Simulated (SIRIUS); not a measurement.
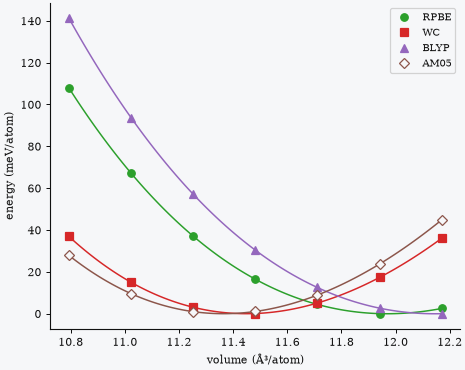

Plotted: energy against volume, with one curve for each functional, for HfN (space group Fm-3m).

Computed with SIRIUS 7.12.0: all-electron LAPW DFT, no spin polarisation; energies at scaled volumes of the given cell, shape and fractions fixed, counted from the fit's minimum, third-order Birch-Murnaghan fit. All runs: no spin polarisation.

- k mesh: 10×10×10
- occupations: Fermi–Dirac
- smearing width: 0.05 eV
- potentials: all electron FP LAPW

The numbers behind the figure:

RPBE:
```tsv
volume (Å³/atom)	energy (meV/atom)
10.79	108
11.02	67
11.25	37
11.48	16
11.71	4
11.94	0
12.17	3
```

WC:
```tsv
volume (Å³/atom)	energy (meV/atom)
10.79	36.96
11.02	15.01
11.25	3.11
11.48	0.06
11.71	5.13
11.94	17.36
12.17	36.09
```

BLYP:
```tsv
volume (Å³/atom)	energy (meV/atom)
10.79	141
11.02	94
11.25	57
11.48	30
11.71	13
11.94	3
12.17	0
```

AM05:
```tsv
volume (Å³/atom)	energy (meV/atom)
10.79	27.90
11.02	9.58
11.25	1.01
11.48	1.05
11.71	8.94
11.94	23.77
12.17	44.89
```

Limits of the calculation: the fit and the printed pressures may not fully agree, or the minimum may lie near the end of the range (BLYP).

Wall time of the runs with 2 atoms in the input: AM05 equation of state, 11 min; BLYP equation of state, 13 min; WC equation of state, 13 min; RPBE equation of state, 19 min. They ran on one thread of Arm Neoverse V1 or Arm Neoverse V2. Each time covers all that its run computed. The hosts were shared with other jobs, which can slow a run.
